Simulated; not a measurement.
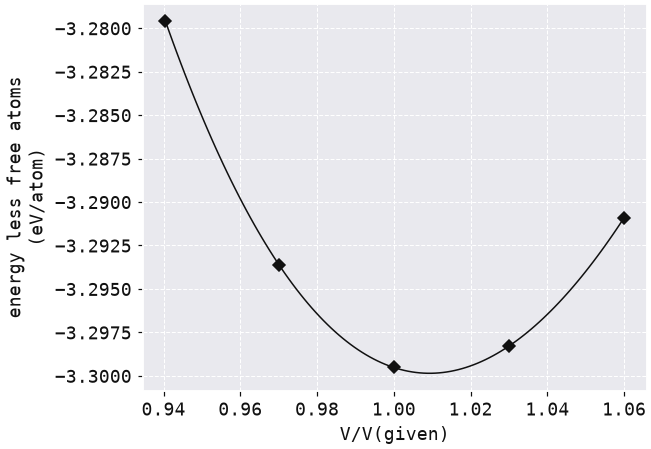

Plotted: energy less free atoms against V/V(given) for LaZn, space group Pm-3m (No. 221).

Structure:
```yaml
crystal:
  lattice:
    - [3.75622, 0.00000, 0.00000]
    - [0.00000, 3.75622, 0.00000]
    - [0.00000, 0.00000, 3.75622]
  atoms:
    - { symbol: La, position: [0.00000, 0.00000, 0.00000] }
    - { symbol: Zn, position: [0.50000, 0.50000, 0.50000] }
```

Calculation: periodic Kohn-Sham DFT of a crystal at fixed atoms, scaled to the stated factor times the given cell; pressure positive in compression, energy less spherical unpolarised free atoms. Level: PBE.

- method: all-electron LAPW
- relativity: scalar
- k mesh: 9×9×9
- occupations: Fermi–Dirac
- smearing width: 0.08 eV
- basis error target: 0.5 (meV/atom)
- nucleus: Gaussian

V(given) is 26.50 Å³/atom.

From this curve and the settings, what does the calculation give for the pressure at the same points?

The pressure falls from 3.765 GPa at V/V(given) 0.941 to −2.057 GPa at 1.060, and changes sign near 1.010.

```tsv
V/V(given)	pressure (GPa)
0.941	3.765
0.970	1.996
1.000	0.443
1.030	-0.899
1.060	-2.057
```

Keep in mind: no spin-orbit coupling on heavy atoms.

Timing: 5 timed runs behind this (inputs of 2 atoms) took 7.9 to 13 s of wall time each (median 8.4 s), on one thread (processor not recorded). The program was a development build.
